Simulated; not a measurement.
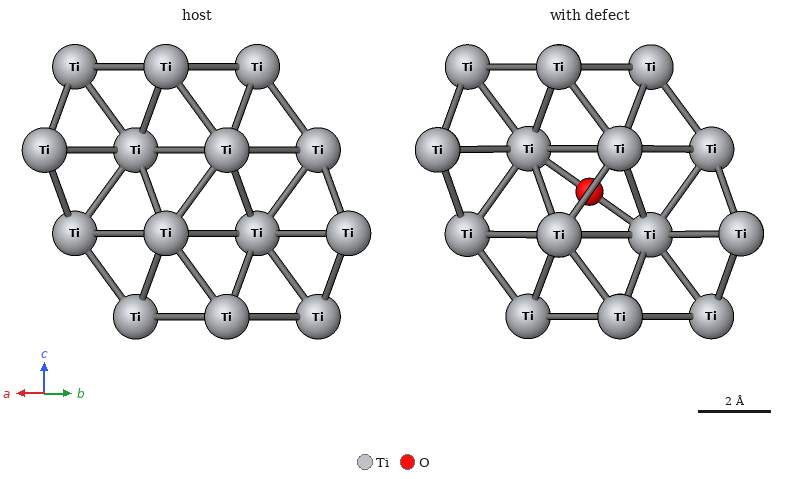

Left: perfect Ti. Right: the same region with one point defect, after relaxing the atoms in a supercell of 32 sites. Style: ball-and-stick. Shown: the atoms within 5.4 Å of one point, in a slice 4.2 Å thick across the line of sight, along [110].

All numbers below come from DFT PBE, scalar-relativistic, plane waves, PAW. Settings: plane-wave cutoff 420 eV; k-point mesh 4 × 4 × 4; occupations gaussian; smearing width 0.1 eV; mesh shifted by (0.5, 0.5, 0.5); no spin polarisation. The cell is small and the k-mesh coarse, so the numbers are rough. The axes drawn are those of the host's conventional cell.

> What kind of defect was made?

An extra oxygen atom is put between the host's atoms (an interstitial).

The charge state of the cell is 0.

> How does the lattice respond?

The O atom starts with 6 Ti at 2.06 Å around its place and ends with 6 Ti at 2.08 Å. Of the host's atoms, a titanium atom moves furthest from its site, by 0.04 Å. Relaxing the atoms from the host's sites lowers the energy by 0.07 eV. At a tolerance of 0.02 Å the relaxed supercell has space group C2/m.

Wall time of the runs, where recorded: PBE single point (32 atoms), 43 s on 4 threads of Intel Xeon Platinum 8488C (Sapphire Rapids); PBE relaxation (33 atoms), 2.4 min on 4 threads of Intel Xeon 6975P-C (Granite Rapids). This isn't a like-for-like benchmark. The machines were shared with other jobs. The program was a development build.
